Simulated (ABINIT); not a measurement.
**Optical-spectrum calculation of Nb (part 2 of 2)**

Nb (1 atom in the cell); Kohn-Sham DFT of a periodic cell, LDA, PseudoDojo NC SR LDA v0.4 stringent, no spin polarisation (ABINIT 10.8.3); cutoff 1115.67 eV, 12×12×12 k-mesh, Gaussian smearing of 0.136 eV. The structure derives from an entry of the Crystallography Open Database.

Geometry of the input (Å; fractional positions):
```
0.0000  2.0681  2.0681
2.0681  0.0000  2.0681
2.0681  2.0681  0.0000
Nb 0.0000  0.0000  0.0000
```

What the program printed, continued
```
--- !ResultsGS
iteration_state: {dtset: 1, }
comment   : Summary of ground state results
lattice_vectors:
- [  0.0000000,   3.9081077,   3.9081077, ]
- [  3.9081077,   0.0000000,   3.9081077, ]
- [  3.9081077,   3.9081077,   0.0000000, ]
lattice_lengths: [   5.52690,    5.52690,    5.52690, ]
lattice_angles: [ 60.000,  60.000,  60.000, ] # degrees, (23, 13, 12)
lattice_volume:   1.1937945E+02
convergence: {deltae: -1.073E-12, res2:  4.113E-14, residm:  5.066E-05, diffor: null, }
etotal    :  -6.23331955E+01
entropy   :   0.00000000E+00
fermie    :   5.47850513E-01
cartesian_stress_tensor: # hartree/bohr^3
- [ -1.92600462E-05,   0.00000000E+00,   0.00000000E+00, ]
- [  0.00000000E+00,  -1.92600462E-05,   0.00000000E+00, ]
- [  0.00000000E+00,   0.00000000E+00,  -1.92600462E-05, ]
pressure_GPa:   5.6665E-01
xred      :
- [  0.0000E+00,   0.0000E+00,   0.0000E+00, Nb]
cartesian_forces: # hartree/bohr
- [ -0.00000000E+00,  -0.00000000E+00,  -0.00000000E+00, ]
force_length_stats: {min:   0.00000000E+00, max:   0.00000000E+00, mean:   0.00000000E+00, }
...

 Integrated electronic density in atomic spheres:
 ------------------------------------------------
 Atom  Sphere_radius  Integrated_density
    1        2.00000          9.45368573
================================================================================

 ----iterations are completed or convergence reached----

 Mean square residual over all n,k,spin=   11.446E-08; max=  50.655E-06
 reduced coordinates (array xred) for    1 atoms
       0.000000000000      0.000000000000      0.000000000000
 rms dE/dt=  0.0000E+00; max dE/dt=  0.0000E+00; dE/dt below (all hartree)
    1       0.000000000000      0.000000000000      0.000000000000

 cartesian coordinates (angstrom) at end:
    1      0.00000000000000     0.00000000000000     0.00000000000000

 cartesian forces (hartree/bohr) at end:
    1     -0.00000000000000    -0.00000000000000    -0.00000000000000
 frms,max,avg= 0.0000000E+00 0.0000000E+00   0.000E+00  0.000E+00  0.000E+00 h/b

 cartesian forces (eV/Angstrom) at end:
    1     -0.00000000000000    -0.00000000000000    -0.00000000000000
 frms,max,avg= 0.0000000E+00 0.0000000E+00   0.000E+00  0.000E+00  0.000E+00 e/A
 length scales=  1.000000000000  1.000000000000  1.000000000000 bohr
              =  0.529177210544  0.529177210544  0.529177210544 angstroms
 Fermi (or HOMO) energy (hartree) =   0.54785   Average Vxc (hartree)=  -0.48669
 Eigenvalues (hartree) for nkpt= 182  k points:
 kpt#   1, nband= 11, wtk=  0.00347, kpt= -0.0417 -0.0833  0.0000 (reduced coord)
  -1.45725   -0.55416   -0.55184   -0.55161    0.32440    0.54086    0.55425    0.55455
   0.64291    0.65338    1.00859
      occupation numbers for kpt#   1
   2.00000    2.00000    2.00000    2.00000    2.00000    1.95203    0.07037    0.05815
   0.00000    0.00000    0.00000
 prteigrs : prtvol=0 or 1, do not print more k-points.

--- !EnergyTerms
iteration_state     : {dtset: 1, }
comment             : Components of total free energy in Hartree
kinetic             :  1.81834061354672E+01
hartree             :  7.34992939539482E+00
xc                  : -1.30344284417163E+01
Ewald energy        : -4.95662959529450E+01
psp_core            :  1.70067191274435E+00
local_psp           : -3.48110117126167E+01
non_local_psp       :  7.84502710088213E+00
internal            : -6.23327015627894E+01
'-kT*entropy'       : -4.93963944749306E-04
total_energy        : -6.23331955267342E+01
total_energy_eV     : -1.69617265942422E+03
band_energy         : -3.99017489529245E+00
...

 Cartesian components of stress tensor (hartree/bohr^3)
  sigma(1 1)= -1.92600462E-05  sigma(3 2)=  0.00000000E+00
  sigma(2 2)= -1.92600462E-05  sigma(3 1)=  0.00000000E+00
  sigma(3 3)= -1.92600462E-05  sigma(2 1)=  0.00000000E+00

-Cartesian components of stress tensor (GPa)         [Pressure=  5.6665E-01 GPa]
- sigma(1 1)= -5.66650123E-01  sigma(3 2)=  0.00000000E+00
- sigma(2 2)= -5.66650123E-01  sigma(3 1)=  0.00000000E+00
- sigma(3 3)= -5.66650123E-01  sigma(2 1)=  0.00000000E+00

================================================================================
== DATASET  2 ==================================================================

--- !DatasetInfo
iteration_state: {dtset: 2, }
dimensions: {natom: 1, nkpt: 182, mband: 18, nsppol: 1, nspinor: 1, nspden: 1, mpw: 1512, }
cutoff_energies: {ecut:  41.0, pawecutdg:  -1.0, }
electrons: {nelect:   1.30000000E+01, charge:   0.00000000E+00, occopt:   7.00000000E+00, tsmear:   4.99791000E-03, }
meta: {optdriver: 0, ionmov: 0, optcell: 0, iscf: -3, paral_kgb: 0, }
...

 mkfilename : getden/=0, take file _DEN from output of DATASET   1.

 Exchange-correlation functional for the present dataset will be:
  LDA: Perdew-Wang 92 LSD fit to Ceperley-Alder data - ixc=7
  J.P.Perdew and Y.Wang, PRB 45, 13244 (1992)

 Real(R)+Recip(G) space primitive vectors, cartesian coordinates (Bohr,Bohr^-1):
 R(1)=  0.0000000  3.9081077  3.9081077  G(1)= -0.1279392  0.1279392  0.1279392
 R(2)=  3.9081077  0.0000000  3.9081077  G(2)=  0.1279392 -0.1279392  0.1279392
 R(3)=  3.9081077  3.9081077  0.0000000  G(3)=  0.1279392  0.1279392 -0.1279392
 Unit cell volume ucvol=  1.1937945E+02 bohr^3
 Angles (23,13,12)=  6.00000000E+01  6.00000000E+01  6.00000000E+01 degrees

 getcut: wavevector=  0.0000  0.0000  0.0000  ngfft=  32  32  32
         ecut(hartree)=     41.000   => boxcut(ratio)=   2.00868
--------------------------------------------------------------------------------

================================================================================

--- !BeginCycle
iteration_state: {dtset: 2, }
solver: {iscf: -3, nstep: 120, nline: 4, wfoptalg: 0, }
tolerances: {tolwfr: 1.00E-12, }
...

     iter   Etot(hartree)      deltaE(h)  residm     vres2
 Non-SCF case, kpt    1 ( -0.04167 -0.08333  0.00000), residuals and eigenvalues=
  1.74E-13  1.47E-13  4.05E-13  1.38E-13  8.85E-13  1.50E-13  9.43E-14  6.33E-13
  4.13E-13  8.79E-13  9.14E-13  2.39E-13  8.70E-13  5.40E-13  9.05E-13  5.72E-07
  3.45E-07  1.93E-05
 -1.4572E+00 -5.5416E-01 -5.5184E-01 -5.5161E-01  3.2440E-01  5.4086E-01
  5.5425E-01  5.5455E-01  6.4291E-01  6.5338E-01  1.0086E+00  1.1451E+00
  1.1819E+00  1.1873E+00  1.3980E+00  1.6102E+00  1.6171E+00  1.6685E+00
 prteigrs : prtvol=0 or 1, do not print more k-points.

--- !ResultsGS
iteration_state: {dtset: 2, }
comment   : Summary of ground state results
lattice_vectors:
- [  0.0000000,   3.9081077,   3.9081077, ]
- [  3.9081077,   0.0000000,   3.9081077, ]
- [  3.9081077,   3.9081077,   0.0000000, ]
lattice_lengths: [   5.52690,    5.52690,    5.52690, ]
lattice_angles: [ 60.000,  60.000,  60.000, ] # degrees, (23, 13, 12)
lattice_volume:   1.1937945E+02
convergence: {deltae:  0.000E+00, res2:  0.000E+00, residm:  9.998E-13, diffor:  0.000E+00, }
etotal    :  -6.23331955E+01
entropy   :   0.00000000E+00
fermie    :   5.47850514E-01
cartesian_stress_tensor: null
pressure_GPa: null
xred      :
- [  0.0000E+00,   0.0000E+00,   0.0000E+00, Nb]
cartesian_forces: null
force_length_stats: {min: null, max: null, mean: null, }
...

 Integrated electronic density in atomic spheres:
 ------------------------------------------------
 Atom  Sphere_radius  Integrated_density
    1        2.00000          9.45368573
================================================================================

 ----iterations are completed or convergence reached----

 Mean square residual over all n,k,spin=   43.144E-14; max=  99.978E-14
 reduced coordinates (array xred) for    1 atoms
       0.000000000000      0.000000000000      0.000000000000

 cartesian coordinates (angstrom) at end:
    1      0.00000000000000     0.00000000000000     0.00000000000000
 length scales=  1.000000000000  1.000000000000  1.000000000000 bohr
              =  0.529177210544  0.529177210544  0.529177210544 angstroms
 Eigenvalues (hartree) for nkpt= 182  k points:
 kpt#   1, nband= 18, wtk=  0.00347, kpt= -0.0417 -0.0833  0.0000 (reduced coord)
  -1.45725   -0.55416   -0.55184   -0.55161    0.32440    0.54086    0.55425    0.55455
   0.64291    0.65338    1.00859    1.14512    1.18187    1.18728    1.39797    1.61018
   1.61709    1.66848
      occupation numbers for kpt#   1
   2.00000    2.00000    2.00000    2.00000    2.00000    1.95203    0.07037    0.05815
   0.00000    0.00000    0.00000    0.00000    0.00000    0.00000    0.00000    0.00000
   0.00000    0.00000
 prteigrs : prtvol=0 or 1, do not print more k-points.

--- !EnergyTerms
iteration_state     : {dtset: 2, }
comment             : Components of total free energy in Hartree
kinetic             :  1.81834060905519E+01
hartree             :  7.34992939539482E+00
xc                  : -1.30344284417163E+01
Ewald energy        : -4.95662959529450E+01
psp_core            :  1.70067191274435E+00
local_psp           : -3.48110117126167E+01
non_local_psp       :  7.84502714536243E+00
internal            : -6.23327015632245E+01
'-kT*entropy'       : -4.93963942007894E-04
total_energy        : -6.23331955271665E+01
...

--- !EnergyTermsDC
iteration_state     : {dtset: 2, }
comment             : '"Double-counting" decomposition of free energy'
band_energy         : -3.99017486419353E+00
Ewald energy        : -4.95662959529450E+01
psp_core            :  1.70067191274435E+00
xc_dc               : -1.04769026583979E+01
internal            : -6.23327015627921E+01
'-kT*entropy'       : -4.93963942007894E-04
total_energy_dc     : -6.23331955267341E+01
...

================================================================================
== DATASET  3 ==================================================================

--- !DatasetInfo
iteration_state: {dtset: 3, }
dimensions: {natom: 1, nkpt: 182, mband: 14, nsppol: 1, nspinor: 1, nspden: 1, mpw: 1512, }
cutoff_energies: {ecut:  41.0, pawecutdg:  -1.0, }
electrons: {nelect:   1.30000000E+01, charge:   0.00000000E+00, occopt:   7.00000000E+00, tsmear:   4.99791000E-03, }
meta: {optdriver: 8, wfk_task: 7, }
...

 mkfilename : getwfk/=0, take file _WFK from output of DATASET   2.

 Exchange-correlation functional for the present dataset will be:
  LDA: Perdew-Wang 92 LSD fit to Ceperley-Alder data - ixc=7
  J.P.Perdew and Y.Wang, PRB 45, 13244 (1992)

--------------------------------------------------------------------------------

 Computation of velocity matrix elements (DDK)

 Parameters extracted from the Abinit header:
    ecut:     41.0
    nkpt:    6912
    mband:   18
    nsppol:  1
    nspinor: 1
    useylm:  0
    inclvkb: 2
    bmin: 1, bmax: 18
    Computing diagonal and off-diagonal matrix elements
    Between band index bmin: 1, bmax: 18

== END DATASET(S) ==============================================================
================================================================================

 -outvars: echo values of variables after computation  --------
            acell      1.0000000000E+00  1.0000000000E+00  1.0000000000E+00 Bohr
           etotal1    -6.2333195527E+01
           etotal2    -6.2333195527E+01
           etotal3     0.0000000000E+00
            fcart1    -0.0000000000E+00 -0.0000000000E+00 -0.0000000000E+00
            fcart3     0.0000000000E+00  0.0000000000E+00  0.0000000000E+00
            rprim      0.0000000000E+00  3.9081076951E+00  3.9081076951E+00
                       3.9081076951E+00  0.0000000000E+00  3.9081076951E+00
                       3.9081076951E+00  3.9081076951E+00  0.0000000000E+00
           strten1    -1.9260046210E-05 -1.9260046210E-05 -1.9260046210E-05
                       0.0000000000E+00  0.0000000000E+00  0.0000000000E+00
           strten3     0.0000000000E+00  0.0000000000E+00  0.0000000000E+00
                       0.0000000000E+00  0.0000000000E+00  0.0000000000E+00
 Calculation completed.
```

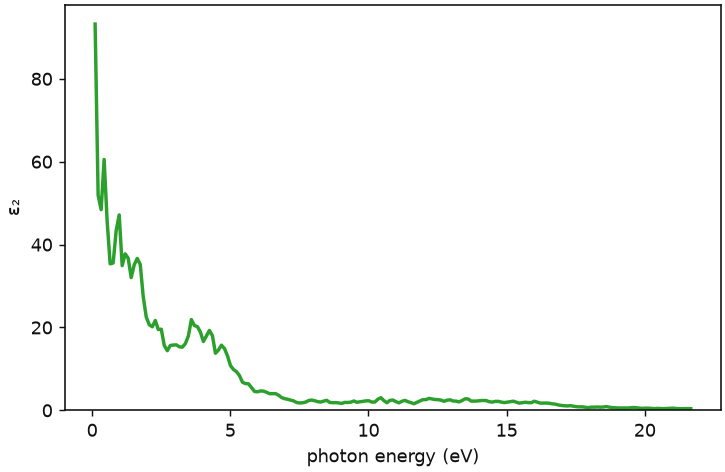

Fig. 1: Imaginary part of the dielectric function (first component that the program prints). The highest peak, 93.2, lies at 0.11 eV.

Summary

```tsv
quantity	value
outcome	converged
space group (tolerance 0.01 Å)	Fm-3m (225)
electrons treated	13
free energy	−1696.1727 eV
Fermi energy of the self-consistent step	14.908 eV
pressure	0.57 GPa
largest force (length of the vector)	under 0.001 eV/Å
wall time	4.3 min
peak memory	3.2 GiB
```

Notes

Points of doubt noted for this run: no intraband term.

Hardware: one thread of Arm Neoverse V1. The host was shared with other jobs.
